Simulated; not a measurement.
**RuO2: how the settings move a single-point run**

Question: which choices in the input matter for RuO2?

Computed with an electronic-structure code (reference: DFT, PBEsol, PAW with the program's default frozen-core files, scalar-relativistic, unless a step's input says otherwise).

## 1. The starting structure

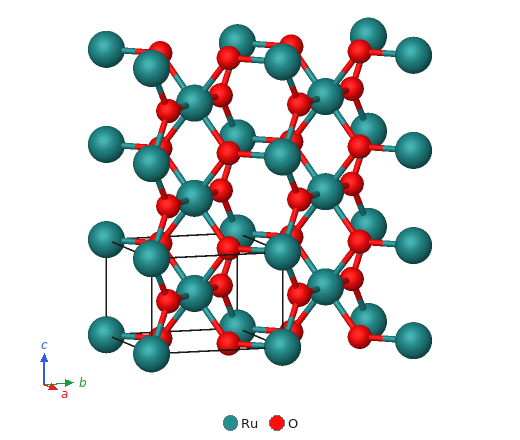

Start, viewed slightly off an axis; ruthenium teal, oxygen red. 1×2×3 cells are drawn. Atoms on the faces are drawn again on the opposite ones.

Structure file:

```cif
data_structure
_symmetry_space_group_name_H-M 'P 1'
_symmetry_Int_Tables_number 1
_cell_length_a 4.4825
_cell_length_b 4.4825
_cell_length_c 3.1113
_cell_angle_alpha 90.000
_cell_angle_beta 90.000
_cell_angle_gamma 90.000
_cell_volume 62.52
loop_
_atom_site_label
_atom_site_type_symbol
_atom_site_fract_x
_atom_site_fract_y
_atom_site_fract_z
_atom_site_occupancy
Ru1 Ru 0.50000 0.50000 0.50000 1
Ru2 Ru 0.00000 0.00000 0.00000 1
O1 O 0.80544 0.19456 0.50000 1
O2 O 0.19456 0.80544 0.50000 1
O3 O 0.69456 0.69456 0.00000 1
O4 O 0.30544 0.30544 0.00000 1
```

## 2. Baseline

Contents of input.yaml:

```yaml
crystal:
  lattice:
    - [4.482500315, 0.0, 0.0]
    - [0.0, 4.482500315, 0.0]
    - [0.0, 0.0, 3.1113414]
  atoms:
    - { symbol: Ru, position: [0.5, 0.5, 0.5] }
    - { symbol: Ru, position: [0.0, 0.0, 0.0] }
    - { symbol: O, position: [0.80544216, 0.19455784, 0.5] }
    - { symbol: O, position: [0.19455784, 0.80544216, 0.5] }
    - { symbol: O, position: [0.69455784, 0.69455784, 0.0] }
    - { symbol: O, position: [0.30544216, 0.30544216, 0.0] }
kpoints:
  mp_grid: { grid: [6, 6, 9] }
  band_path:
    path:
      - [0.0, 0.0, 0.0]
      - [0.0, 0.5, 0.0]
      - [0.5, 0.5, 0.0]
      - [0.0, 0.0, 0.0]
      - [0.0, 0.0, 0.5]
      - [0.0, 0.5, 0.5]
      - [0.5, 0.5, 0.5]
      - [0.0, 0.0, 0.5]
      - [0.0, 0.5, 0.0]
    npoints: 14
scf:
  occupations: { method: fermi_dirac, width: 0.05 }
hamiltonian:
  xc: pbesol
  pseudopotentials: { kind: paw }
output:
  forces: true
  stress: true
  eigenvalues: true
  efg: { contact_densities: true }
  populations: true
  bader: true
  dos: { projected: true, de: 0.2, e_range: [-14, 8] }
  write_density: true
  write_potential: true
  elf: true
  volumetric_format: npy
```

On the command line:

```
$ dft run input.yaml --threads 2 --pin off --max-ram 6144MiB --backend cpu --events-out ev --progress --plain --runs-dir out
```

From the output:

```text
[...]
Basis set: ecut = 420 eV, 1227 PW (Γ), exchange–correlation on 60×60×48 points (8 copies of the dense FFT grid, shifted against one another)
[...]
k-points: 50 of 324
[...]
SCF iter   1: F=—  HF=-13872.843124 eV  |F-HF|=—  |Δ(HF+E_count)|=         —  Δρ=2.12e-2  dr2=1.96e-1  ethr=1.77e-3  ⟨swp⟩=5.8  Hψ=6528  notcnv=0  defer=5
preconditioner: auto → LDOS  [metal: Δε(μ)=0.017 eV  Ē_g=9.754 eV  σ=0.050 eV  W_gap=0.08  n_scr=18 (ndim 8)  ℏωp=29.7 eV  f_vac=0.031  D(μ)=3.79/eV (n_scr^D=38)  β→1.0]
SCF iter   2: F=—  HF=-13872.806722 eV  |F-HF|=—  |Δ(HF+E_count)|=   3.64e-2  Δρ=8.54e-3  dr2=2.29e-2  ethr=3.49e-4  ⟨swp⟩=2.1  Hψ=3329  notcnv=0  defer=5
[...]
SCF iter   6: F=—  HF=-13872.798395 eV  |F-HF|=—  |Δ(HF+E_count)|=   1.68e-5  Δρ=2.06e-5  dr2=1.31e-7  ethr=2.12e-8  ⟨swp⟩=2.5  Hψ=2699  notcnv=0  defer=5
SCF iter   7: F=-13872.798395 eV  HF=-13872.798395 eV  |F-HF|=1.54e-9  |Δ(HF+E_count)|=   9.45e-8  Δρ=4.33e-6  dr2=6.63e-9  ethr=1.79e-10  ⟨swp⟩=8.6  Hψ=10994  notcnv=0
[...]
SCF converged after 7 iterations
Free energy (F): -13872.798395 eV
[...]
E sigma→0 (E₀):  -13872.781857 eV
[...]
Fermi energy:    12.962344 eV
[...]
  P = ⅓ Tr σ = -3.9942 GPa (-39.942 kbar)
[...]
```

Wall time 34 s (2 threads of Intel Xeon Platinum 8488C (Sapphire Rapids), shared host); peak memory 0.5 GiB.

## 3. Again, with occupations.method gaussian, occupations.width 0.025

input.yaml: that of step 2 with these lines changed.

```diff
@@ -27,3 +27,3 @@
 scf:
-  occupations: { method: fermi_dirac, width: 0.05 }
+  occupations: { method: gaussian, width: 0.025 }
 hamiltonian:
@@ -37,7 +37 @@
   populations: true
-  bader: true
-  dos: { projected: true, de: 0.2, e_range: [-14, 8] }
-  write_density: true
-  write_potential: true
-  elf: true
-  volumetric_format: npy
```

On the command line:

```
$ dft run input.yaml --threads 2 --pin off --max-ram 6144MiB --backend cpu --events-out ev --progress --plain --runs-dir out
```

The program printed, cut to the lines that bear on the results:

```text
Ru: output.efg is read without spin–orbit coupling, which moves field gradients at and beside such atoms by some per cent and up to a factor of two; PAW files take it under magnetization.noncollinear and magnetization.spin_orbit
[...]
Pseudopotentials: kind: paw
Pseudopotential: Ru, paw, valence charge 16, recommended cutoff 420 eV (normal)
Pseudopotential: O, paw, valence charge 6, recommended cutoff 420 eV (normal)
Functional definition: PBEsol
[...]
Crystal: 6 atoms, lattice volume = 62.516 Å³
Basis set: ecut = 420 eV, 1227 PW (Γ), exchange–correlation on 60×60×48 points (8 copies of the dense FFT grid, shifted against one another)
Bands: 34, of which v1, the nominal top of the filled ones, is band 28 counted from 1 (27 counted from 0)
Symmetry: 16 space group operations
Space group: P42/mnm (ITA 136), of the structure as read, at distance tolerance 4.0e-5 Å
k-points: 50 of 324
[...]
SCF iter   1: F=—  HF=-13872.827223 eV  |F-HF|=—  |Δ(HF+E_count)|=         —  Δρ=2.16e-2  dr2=2.00e-1  ethr=1.77e-3  ⟨swp⟩=6.1  Hψ=6552  notcnv=0  defer=2
[...]
SCF iter   7: F=-13872.781339 eV  HF=-13872.781339 eV  |F-HF|=3.39e-9  |Δ(HF+E_count)|=   1.91e-7  Δρ=5.10e-6  dr2=1.37e-8  ethr=1.79e-10  ⟨swp⟩=8.8  Hψ=7433  notcnv=0
[...]
NSCF: frozen V_eff on 113 k-points
SCF converged after 7 iterations
Free energy (F): -13872.781339 eV
[...]
E sigma→0 (E₀):  -13872.780552 eV
Entropy (-TS):   -0.001575 eV (-0.262 meV/atom)
Fermi energy:    12.949995 eV
[...]
--- Forces (eV/Å), atoms counted from 1 ---
  atom   1  Ru     0.00000000     0.00000000     0.00000000
  atom   2  Ru     0.00000000    -0.00000000     0.00000000
  atom   3  O      0.08947431    -0.08947431     0.00000000
  atom   4  O     -0.08947431     0.08947431     0.00000000
  atom   5  O     -0.08947431    -0.08947431     0.00000000
  atom   6  O      0.08947431     0.08947431     0.00000000
[...]
--- Stress (GPa, compression-positive) ---
       -3.272163       0.000000       0.000000
        0.000000      -3.272163       0.000000
        0.000000       0.000000      -5.587678
  P = ⅓ Tr σ = -4.0440 GPa (-40.440 kbar)
--- Band table (eV; the first three rows and the last of 50) ---
[...]
--- Löwdin populations: 6 sites ---
  site symbol       q [e]
     0     Ru     14.8174
     1     Ru     14.8174
     2      O      6.5423
     3      O      6.5423
     4      O      6.5423
     5      O      6.5423
  spilling = 0.003495 (of n_electrons = 56.000000)
```

It took 5 s on 2 threads of Intel Xeon Platinum 8488C (Sapphire Rapids), shared host; peak memory 0.49 GiB.

Changing the smearing leaves the energy as it was (+0.2 meV/atom).

## 4. All runs together

| run | ending | energy change | pressure (GPa) | gap (eV) | force (eV/Å) | cycles | time |
| --- | --- | --- | --- | --- | --- | --- | --- |
| reference | converged | 0 | -4.0 | 0.00 | 0.14 | 7 | 34 s |
| 1: occupations.method gaussian, occupations.width 0.025 | converged | +0.2 meV/atom (σ→0) | -4.0 | 0.00 | 0.13 | 7 | 5 s |

Times don't compare one to one where runs were asked for different outputs or read a saved state (see the inputs); cycles may leave out searches for a lower state.

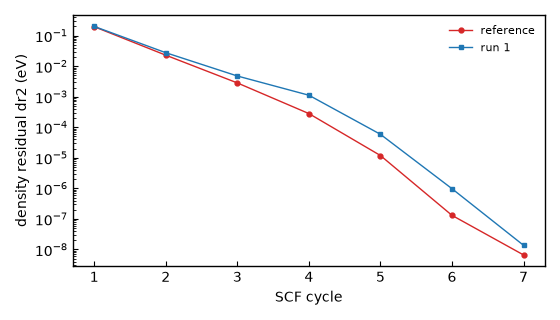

Residual by cycle in the longest SCF loop of each run; runs are numbered as in the table.

What this shows: Changing the smearing leaves the energy as it was (+0.2 meV/atom). The reference has no spin polarisation; with Ru present, a magnetic state may lie lower.
